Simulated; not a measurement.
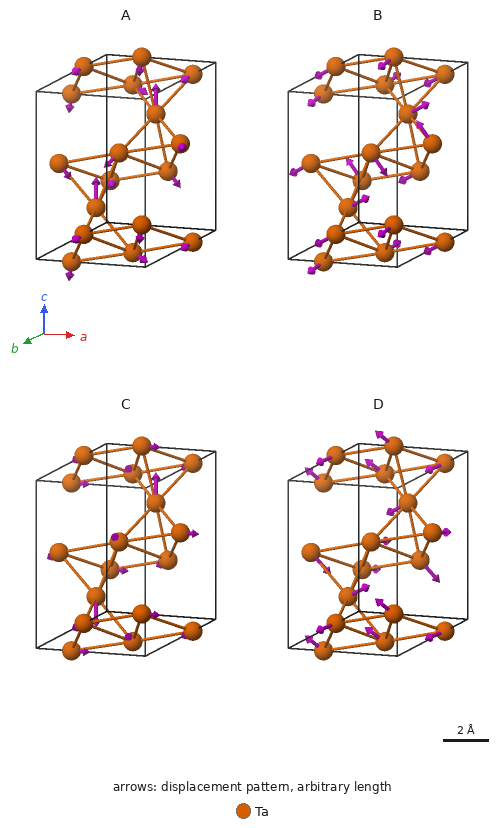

Modes of crystalline Ta, space group P6₃22 (No. 182), at the zone centre (one member of each degenerate set). The purple arrows are the displacements of the atoms (eigenvector over the root of the mass), of arbitrary overall length and sign. The picture is a ball-and-stick view of the cell of the calculation, seen from a free direction.

These are results of DFT PBEsol, scalar-relativistic, plane waves, PAW, not measurements.

> Which are infrared-active and which Raman-active?

A is A₂, infrared-active by symmetry (216 cm⁻¹). B is E₁, infrared- and Raman-active by symmetry (131 cm⁻¹). C is B₁, silent by symmetry (neither infrared- nor Raman-active) (180 cm⁻¹). D is E₂, Raman-active by symmetry (69 cm⁻¹). In a metal the free carriers screen the infrared response.

Time and hardware: the PBEsol phonon run behind this took 5.9 min of wall time on 2 threads of Intel Xeon 6975P-C (Granite Rapids), with a peak memory of 3.2 GiB. The host was shared, and the program was a development build.
